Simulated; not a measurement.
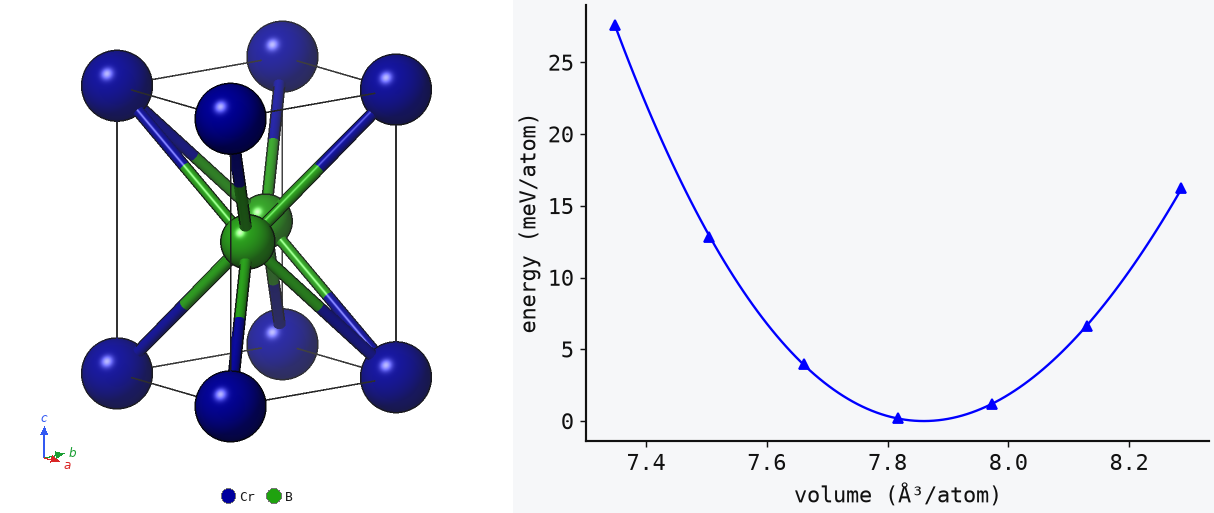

Plotted: energy against volume for CrB₂, space group P6/mmm (No. 191). The conventional cell is drawn beside the plot.

The given structure:
```xyz
3
Lattice="2.9700 0.0000 0.0000 -1.4850 2.5721 0.0000 0.0000 0.0000 3.0700" Properties=species:S:1:pos:R:3 pbc="T T T"
Cr    0.0000    0.0000    0.0000
B     1.4850    0.8574    1.5350
B     0.0000    1.7147    1.5350
```

Calculation: plane-wave DFT, collinear spins; energies at scaled volumes of the given cell, shape and fractions fixed, counted from the fit's minimum, third-order Birch-Murnaghan fit. Level: r2SCAN, collinear spin.

- k mesh: 10×10×9
- occupations: Fermi–Dirac
- smearing width: 0.05 eV
- potentials: built-in PAW
- wave cutoff: 500 eV
- density cutoff: 2000 eV

This calculation gives: equilibrium volume 7.86 Å³/atom and bulk modulus 242 GPa.

Now the level changes from r2SCAN to PBEsol. The second calculation uses wave cutoff 420.0 eV. How do these quantities change?

The equilibrium volume falls from 7.86 to 7.47 Å³/atom (−5.0 %) and the bulk modulus rises from 242 to 275 GPa (+14 %).

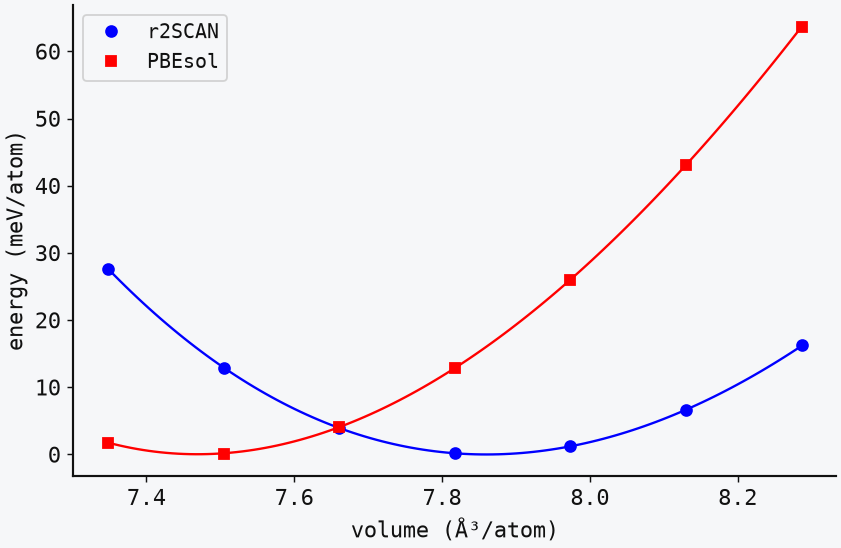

The two results together.

For r2SCAN, limits of the calculation: state may lie high; the atomic fractions, and in a volume scan the shape, are frozen while scaling, which makes layered, chain and framework solids too stiff.

For PBEsol, limits of the calculation: the atomic fractions, and in a volume scan the shape, are frozen while scaling, which makes layered, chain and framework solids too stiff.

V0 and the bulk modulus come from third-order Birch–Murnaghan fits.

Wall times with 3 atoms in the input: PBEsol single point (7 runs), 3.7 to 5.7 s each; r2SCAN single point (7 runs), 7.1 to 10 s each; PBEsol equation of state, 31 s; r2SCAN equation of state, 60 s. They ran on 2 threads of Intel Xeon at 2.7 GHz. This isn't a like-for-like benchmark. The hosts were shared, and the program was a development build.
